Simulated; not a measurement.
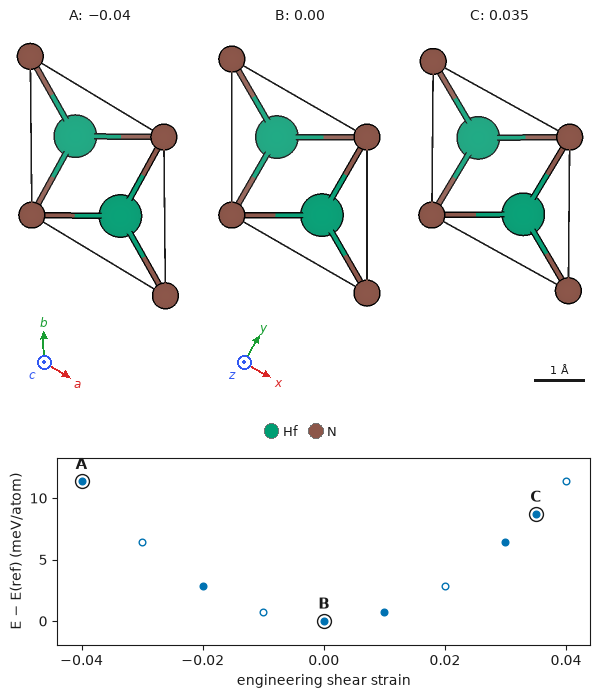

Solid HfN (P6_3/mmc): the cell is strained in shear in the xy plane, with the atoms kept at their fractional coordinates. x, y and z are the Cartesian axes of the input. The lettered frames are marked on the plot. Hollow markers are points alike by symmetry, not computed again. The picture is a ball-and-stick view of the cell of the calculation, seen along the c axis.

Level of theory: DFT PBEsol, scalar-relativistic, plane waves, PAW. Settings: plane-wave cutoff 420 eV; k-point mesh 18 × 18 × 10; occupations gaussian; smearing width 0.15 eV; no spin polarisation. Energies (free energies at the smearing named) are counted from the relaxed crystal.

Question: Read off the main features of the energy profile.

Answer: Of the computed points the lowest is at the strain 0.00, 0.0 meV/atom. The end points stand at 11.3 meV/atom (−0.04) and 11.3 meV/atom (0.04). The curvature at zero strain, (1/V) d²E/dε², is about 200 GPa; it is C₆₆ with clamped ions. The distortion takes the space group from P6_3/mmc to P2_1/m. At the strain −0.04 the cell of the drawing goes a 3.128 → 3.128 Å, b 3.128 → 3.182 Å, γ 120.0° → 121.7°.

The computed points:

```csv
engineering shear strain,E − E(ref) (meV/atom)
−0.040,11.3
−0.030,6.4
−0.020,2.8
−0.010,0.7
0.000,0.0
0.010,0.7
0.020,2.8
0.030,6.4
0.035,8.7
0.040,11.3
```

Points that are alike by symmetry were computed once.

Run times: 6 of the runs behind this (PBEsol single point; inputs of 4 atoms) took 30 to 99 s of wall time each (median 91 s), on 1 to 2 threads of AMD EPYC (Zen 3) or Intel Xeon Platinum 8375C (Ice Lake). Launch command of the longest: `dft run input.yaml --threads 1 --pin off --max-ram 2560MiB --backend cpu --events-out ev --progress --plain --runs-dir out`. The hosts were shared, so the times are rough. The program was a development build.
